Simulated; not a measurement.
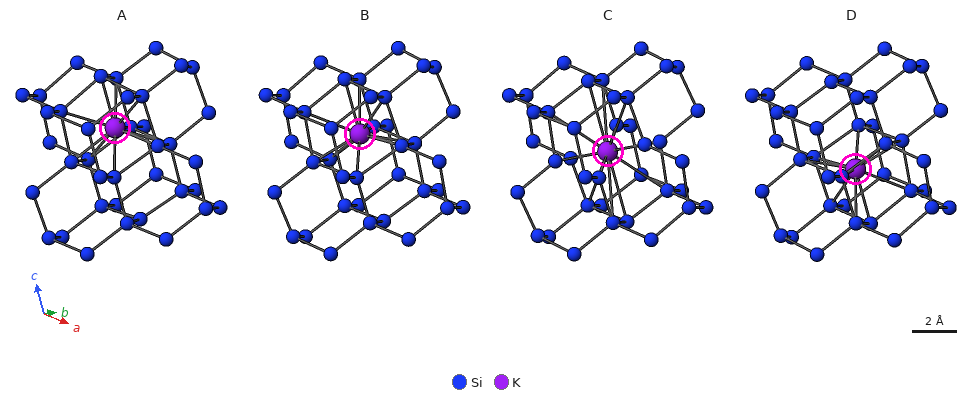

4 geometries from a converged minimum-energy path of a defect cell of composition KSi32 (cell charge +1) (33 atoms in the cell), shuffled. Style: ball-and-stick. Shown: the atoms within 5.4 Å of the middle of the path, from a free direction. The moving atom is ringed, with any periodic copies. Bonds to atoms that aren't drawn are left out.

Theory: DFT PBEsol, scalar-relativistic, plane waves, PAW. Settings: plane-wave cutoff 420 eV; k-point mesh 2 × 2 × 2; Gaussian smearing 0.02 eV; 5 movable images; climbing image.

Q: Which of them lies highest in energy?

A: C. In order along the path, whose images run from 0 to 6: D (image 1, +0.32 eV), C (image 3, +1.60 eV), B (image 5, +0.32 eV), A (image 6, 0.00 eV). The K atom travels furthest, 2.35 Å from end to end, along +c, on a straight line. At the highest image its nearest neighbour (Si) is 2.54 Å away, against 2.57 Å at the start, and the surrounding atoms stand up to 0.15 Å off the mean of their end positions.

Limits of the set-up: the cell is charged, on a uniform background, and energies carry no finite-size correction.

Cost: 45 s on 8 threads of AMD EPYC 9R45 96-Core Processor (Zen 5), on a shared host, peak memory 4 GiB.
